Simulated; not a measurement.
# PtS2: band-structure calculation (part 2 of 2)

PtS2 (P-3m1, 3 atoms in the cell); DFT, HSE06, plane waves, PAW, no spin polarisation; cutoff 420 eV, 6×6×4 k-mesh, fixed occupations. The structure derives from an entry of the Crystallography Open Database. The geometry comes from this level: r2scan-rvv10 (a point of a series of strains). It belongs to a series of runs on one base structure; here: hydrostatic strain +0.5%.

Geometry of the input (Å; fractional positions):
```
3.5690  0.0000  0.0000
-1.7845  3.0908  0.0000
0.0000  0.0000  5.1464
Pt 0.0000  0.0000  0.0000
S  0.3333  0.6667  0.2368
S  0.6667  0.3333  0.7632
```

Output, continued
```
  k-point 0: bands = ["-93.9130", "-46.8148", "-46.8148", "-46.7038", "-6.7497", "-3.6884", "2.2966", "2.7223", "2.7223", "5.3555", "5.3555", "7.3590", "8.7693", "8.7693", "9.8980", "12.7216", "12.7216", "15.4381", "16.2561"]
  k-point 1: bands = ["-93.9130", "-46.8149", "-46.8149", "-46.7037", "-6.5890", "-4.0770", "2.7359", "2.7359", "2.8957", "5.3434", "5.3434", "7.3136", "8.6559", "8.6559", "9.1359", "12.9881", "12.9881", "15.7630", "17.1475"]
  k-point 2: bands = ["-93.9130", "-46.8149", "-46.8149", "-46.7037", "-6.3821", "-4.4841", "2.7495", "2.7495", "3.5778", "5.3317", "5.3317", "7.1829", "8.4282", "8.5495", "8.5495", "13.2686", "13.2686", "16.2609", "17.9897"]
  k-point 23: bands = ["-93.9127", "-46.8271", "-46.8271", "-46.6982", "-4.4693", "-4.4693", "2.9801", "2.9801", "3.2236", "5.1589", "5.1589", "5.6829", "6.0267", "7.4680", "7.4680", "12.7272", "12.7272", "18.1061", "18.7791"]
```

File bands.tsv
```
# k_distance	band_0	band_1	band_2	band_3	band_4	band_5	band_6	band_7	band_8	band_9	band_10	band_11	band_12	band_13	band_14	band_15	band_16	band_17	band_18
# fermi_ev = 9.898041
# lock_threshold_ev = 1e-6
# [0, 0, 0] at k_distance = 0.000000
# [0.5, 0, 0] at k_distance = 1.016428
# [0.3333333333, 0.3333333333, 0] at k_distance = 1.603264
# [0, 0, 0.5] at k_distance = 2.926194
# [0.5, 0, 0.5] at k_distance = 3.942623
# [0.3333333333, 0.3333333333, 0.5] at k_distance = 4.529458
# [0, 0.25, 0.3333333333] at k_distance = 5.331993
# [0, 0.169271, 0.182292] at k_distance = 5.578848
# [0, 0.28125, 0.296875] at k_distance = 5.846035
# levels_relative_to = fermi_ev
# free_energy_ev = -14331.473188
# largest_residual_norms_ev = 2.806e-4 7.648e-4 8.689e-4 8.393e-4 3.095e-4 2.995e-4 1.040e-3 9.480e-4 8.327e-4 1.790e-3 2.091e-3 2.174e-3 1.066e-3 1.125e-3 1.126e-3 1.683e-3 1.761e-3 2.589e-3 1.727e-3
0.000000	-103.811000	-56.712837	-56.712837	-56.601793	-16.647775	-13.586405	-7.601463	-7.175736	-7.175736	-4.542539	-4.542539	-2.539041	-1.128759	-1.128759	0.000000	2.823546	2.823546	5.540063	6.358056
1.016428	-103.810779	-56.731267	-56.716403	-56.596905	-14.641167	-14.396340	-7.965895	-6.418063	-5.813731	-4.581953	-3.920689	-3.738173	-3.409582	-3.375479	-2.832200	2.265691	3.336385	6.348645	7.340001
1.603264	-103.810744	-56.725226	-56.725226	-56.596370	-14.381315	-14.381315	-7.089412	-6.703540	-6.703540	-5.050355	-5.050355	-4.276506	-2.919069	-1.843529	-1.843529	1.496888	1.496888	6.241616	9.256709
2.926194	-103.810999	-56.712948	-56.712948	-56.601772	-16.280096	-14.382128	-7.148517	-7.148517	-6.320242	-4.566324	-4.566324	-2.715136	-1.469833	-1.348545	-1.348545	3.370569	3.370569	6.362844	8.091667
3.942623	-103.810771	-56.731258	-56.716328	-56.596945	-14.765778	-14.180075	-8.223772	-6.540964	-5.689136	-5.419547	-3.923511	-3.794034	-3.317829	-3.017041	-1.575097	2.476516	2.959045	6.075146	6.376275
4.529458	-103.810743	-56.725106	-56.725106	-56.596283	-14.367387	-14.367387	-6.917985	-6.917985	-6.674449	-4.739167	-4.739167	-4.215176	-3.871304	-2.430025	-2.430025	2.829117	2.829117	8.208103	8.881019
5.331993	-103.810894	-56.722117	-56.714621	-56.599434	-15.642216	-14.237079	-7.397135	-6.728634	-6.087283	-5.593240	-4.839678	-3.536638	-1.531252	-1.392182	-0.432867	1.302858	2.318017	6.124956	7.857615
5.578848	-103.810946	-56.717600	-56.713758	-56.600561	-16.182221	-13.925286	-7.356635	-6.935270	-6.573674	-5.082746	-4.757907	-3.213825	-1.679705	-1.154579	-0.075505	1.987024	2.449137	6.586403	7.490218
5.846035	-103.810868	-56.723901	-56.714952	-56.598953	-15.519478	-14.188362	-7.423306	-6.661693	-6.202702	-5.600679	-4.806868	-3.627296	-1.722620	-1.585856	-0.442942	1.239205	2.347114	5.996165	7.647484
```

File rho_z.tsv
```
# z_ang	rho[e/angstrom^3]
# format = dft-planar-average/11
# lattice	3.568966166	-0.000000000	0.000000000
# lattice	-1.784483083	3.090815365	0.000000000
# lattice	0.000000000	0.000000000	5.146395627
# sites	3
# site	78	0.000000000	0.000000000	0.000000000
# site	16	0.000000000	2.060543577	1.218454772
# site	16	1.784483083	1.030271788	3.927940855
0.000000	1.522112e0
0.142955	1.450206e0
0.285911	1.269844e0
0.428866	1.046533e0
0.571822	8.312970e-1
0.714777	6.588058e-1
0.857733	5.423752e-1
1.000688	4.662467e-1
1.143643	4.103904e-1
1.286599	3.721955e-1
1.429554	3.480305e-1
1.572510	3.240602e-1
1.715465	2.867330e-1
1.858421	2.344605e-1
2.001376	1.778340e-1
2.144332	1.290128e-1
2.287287	9.442211e-2
2.430242	7.451533e-2
2.573198	6.810667e-2
2.716153	7.451533e-2
2.859109	9.442211e-2
3.002064	1.290128e-1
3.145020	1.778340e-1
3.287975	2.344605e-1
3.430930	2.867330e-1
3.573886	3.240602e-1
3.716841	3.480305e-1
3.859797	3.721955e-1
4.002752	4.103904e-1
4.145708	4.662467e-1
4.288663	5.423752e-1
4.431618	6.588058e-1
4.574574	8.312970e-1
4.717529	1.046533e0
4.860485	1.269844e0
5.003440	1.450206e0
```

File v_z.tsv
```
# z_ang	v_es[eV]	v_tot[eV]
# format = dft-planar-average/11
# xc	hse06
# density_cutoff_ev	1680
# datasets	Pt=:simpson_from_first_knot:soft:fock:shift=0	S=:simpson_from_first_knot:soft:fock:shift=0
# lattice	3.568966166	-0.000000000	0.000000000
# lattice	-1.784483083	3.090815365	0.000000000
# lattice	0.000000000	0.000000000	5.146395627
# sites	3
# site	78	0.000000000	0.000000000	0.000000000
# site	16	0.000000000	2.060543577	1.218454772
# site	16	1.784483083	1.030271788	3.927940855
0.000000	-4.132443e0	-1.565772e1
0.142955	-3.777638e0	-1.524297e1
0.285911	-2.775539e0	-1.406955e1
0.428866	-1.452680e0	-1.248829e1
0.571822	-1.679719e-1	-1.088808e1
0.714777	1.031167e0	-9.365688e0
0.857733	2.151359e0	-8.000669e0
1.000688	3.002818e0	-6.960482e0
1.143643	3.614995e0	-6.118400e0
1.286599	4.231060e0	-5.161760e0
1.429554	5.014389e0	-3.893811e0
1.572510	6.185023e0	-2.134851e0
1.715465	7.935912e0	2.060887e-1
1.858421	1.009668e1	2.916002e0
2.001376	1.207905e1	5.451430e0
2.144332	1.342876e1	7.330387e0
2.287287	1.419841e1	8.543453e0
2.430242	1.460745e1	9.229489e0
2.573198	1.473400e1	9.437968e0
2.716153	1.460745e1	9.229489e0
2.859109	1.419841e1	8.543453e0
3.002064	1.342876e1	7.330387e0
3.145020	1.207905e1	5.451430e0
3.287975	1.009668e1	2.916002e0
3.430930	7.935912e0	2.060887e-1
3.573886	6.185023e0	-2.134851e0
3.716841	5.014389e0	-3.893811e0
3.859797	4.231060e0	-5.161760e0
4.002752	3.614995e0	-6.118400e0
4.145708	3.002818e0	-6.960482e0
4.288663	2.151359e0	-8.000669e0
4.431618	1.031167e0	-9.365688e0
4.574574	-1.679719e-1	-1.088808e1
4.717529	-1.452680e0	-1.248829e1
4.860485	-2.775539e0	-1.406955e1
5.003440	-3.777638e0	-1.524297e1
```

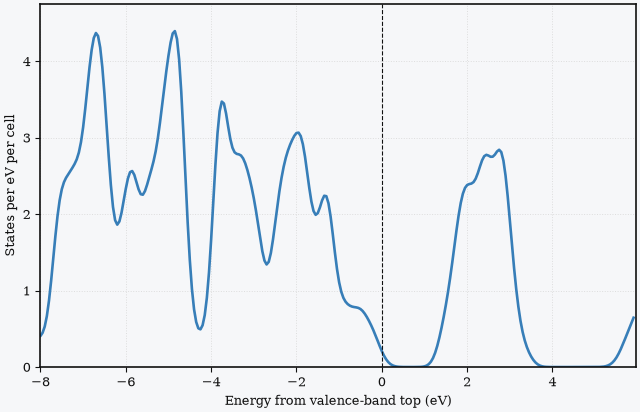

**Figure 1.** Density of states (the curve is built from the levels of the k mesh with Gaussians 0.4 eV wide, which also blur the band edges), with energies from the valence-band top. There is a gap of 1.44 eV on the k-point mesh. Small ripples come from the finite k-point mesh.

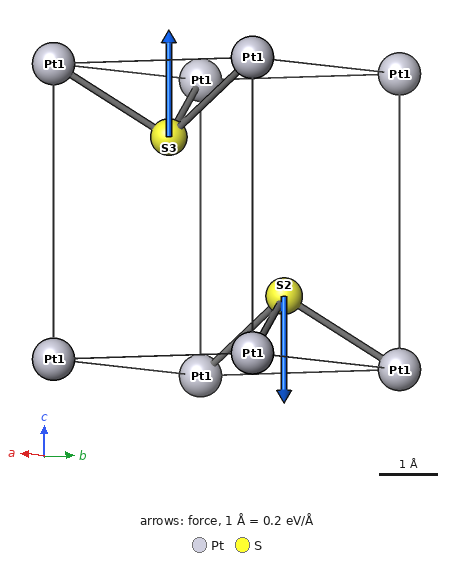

**Figure 2.** Forces on the atoms as blue arrows (ball-and-stick view of the cell of the calculation, seen at an oblique angle; atoms are numbered from 1 in the order of the input). The largest act on S2, S3 (0.38 eV/Å). The geometry is not a stationary point of this energy.

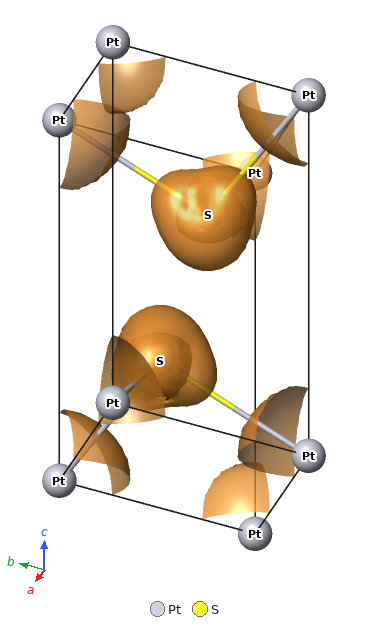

**Figure 3.** Isosurface of the valence charge density (pseudo) at 1 e/Å³ (orange), seen at an oblique angle. Sticks mark near contacts. The outline is the cell set on symmetry axes. At this value the density breaks into separate islands; it holds about 55 % of the electrons treated as valence (semicore included). It is pinched off along the Pt–S (2.39 Å) contacts. On the grid the lowest density along these lines, outside the cores, is 0.67 e/Å³ (Pt–S, 2.39 Å). In a PAW calculation such maps are meaningful between the atoms, not at the nuclei.

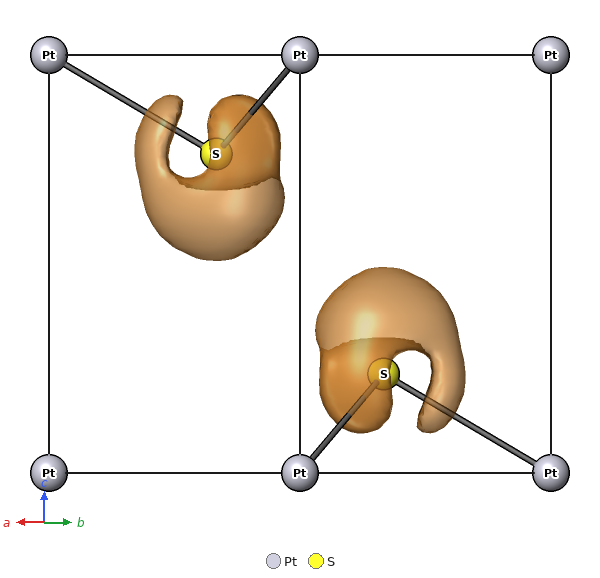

**Figure 4.** Isosurface of the electron localisation function at 0.8 (orange), seen along [110]. Only the valence region is drawn (cores and ρ < 0.01 e/Å³ removed). Sticks mark near contacts. The outline is the cell set on symmetry axes. Values along some short contacts: Pt–S (2.39 Å): the ELF is about 0.50 at the midpoint.

Time and hardware: the HSE06 single point behind this (3 atoms in its input) took 4 min (wall time) on 4 threads of Intel Xeon at 2.5 GHz (Skylake/Cascade Lake), with a peak memory of 1.4 GiB. Launch command: `dft run input.yaml --threads 4 --pin off --max-ram 5529MiB --backend cpu --events-out ev --progress --plain --runs-dir out`. The host was shared, so the time is rough. The program was a development build.
